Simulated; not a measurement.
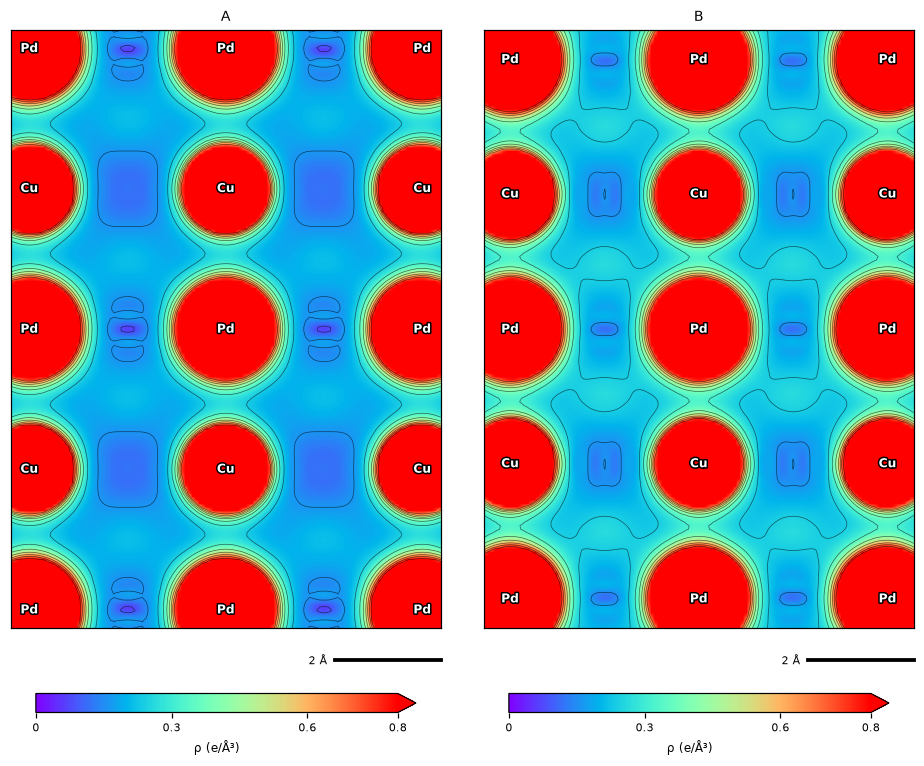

Cu3Pd. The valence pseudo-density of two cells that differ in size, on the (11̄0) plane of each (indices in the axes of the calculation cell), at one length scale and on one colour scale; one has 11.8 and the other 13.3 Å³ an atom.

Space group P4/mmm.

Computed with an electronic-structure code, Kohn-Sham DFT of a periodic cell, r2SCAN, built-in PAW.

Core electrons are frozen (PAW), and the valence fields are smoothed inside the atomic spheres.

The larger cell:

```
Pd Cu
1.0
     3.76951    0.00000    0.00000
     0.00000    3.76951    0.00000
     0.00000    0.00000    3.73076
Pd Cu
1 3
Direct
  0.00000 0.00000 0.00000
  0.50000 0.50000 0.00000
  0.50000 0.00000 0.50000
  0.00000 0.50000 0.50000
```

The smaller cell: a = 3.622 Å, b = 3.622 Å, c = 3.584 Å, α = 90.00°, β = 90.00°, γ = 90.00°.

Which panel shows the smaller cell, and what does the compression change?

Answer. Panel B is the smaller cell, by 11 % in volume. From the larger cell to the smaller, one Cu–Pd contact goes from 2.67 to 2.56 Å, and the density at its midpoint from 0.28 to 0.34 e/Å³; the pressure goes from −9 to 10 GPa.

Cost: of two timed runs behind this (r2SCAN single point; inputs of 4 atoms), the shorter took 10 s of wall time and the longer 11 s, on 2 threads of Arm Neoverse V1. The hosts were shared, so the times are rough. The program was a development build.
